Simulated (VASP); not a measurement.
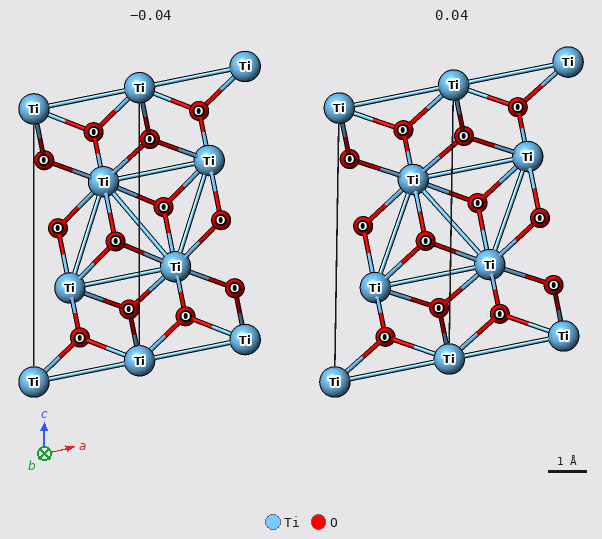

Crystalline TiO2 (set up in P1), held at several strains, with the atoms relaxed (per unit of the tabulated number the cell is strained by 1.0 along a). The picture shows the first and the last member. The picture is a ball-and-stick view of the cell of the calculation, repeated 2 × 1 × 1 with one cell outlined, seen along the b axis.

Computed with VASP 6.6.1: PBE, VASP PAW PBE potentials, recommended. Set-up: plane-wave cutoff 520 eV; k-point mesh 7 × 5 × 3; occupations fermi-dirac; smearing width 0.05 eV; no spin polarisation.

```
strain  energy (meV/atom)
 −0.04              36.06
 −0.02              11.36
 −0.01                  ?
   0.0               0.00
  0.01              −1.16
  0.02               0.41
  0.04              11.08
```

**Estimate the missing row from the others, and compare with the calculation.**

A parabola through three neighbouring rows (−0.02, 0.0, 0.01) gives, with Lagrange weights, (0.3333)(11.36) + (1.0000)(0.00) + (−0.3333)(−1.16) = 4.17 meV/atom. The calculation gives 4.12 meV/atom. The estimate is 0.05 meV/atom too high. The lowest tabulated energy lies at 0.01, so the unstrained cell isn't a minimum along this strain at this level. From the first member to the last: Ti–Ti 2.850 → 3.087 Å, O–Ti 1.934 → 2.017 Å, O–Ti 1.923 → 2.005 Å.

The whole series:

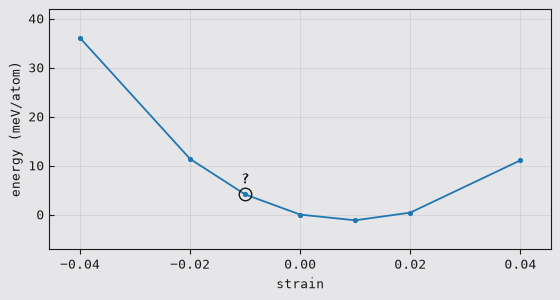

Cost: 7 timed runs behind this (PBE relaxation; inputs of 9 atoms) took 6.5 to 11 min of wall time each (median 9.2 min), on one MPI rank of Intel Xeon Platinum 8488C (Sapphire Rapids). Launch command: `mpirun -np 1 vasp_std > vasp.out`. The hosts were shared, so the times are rough.
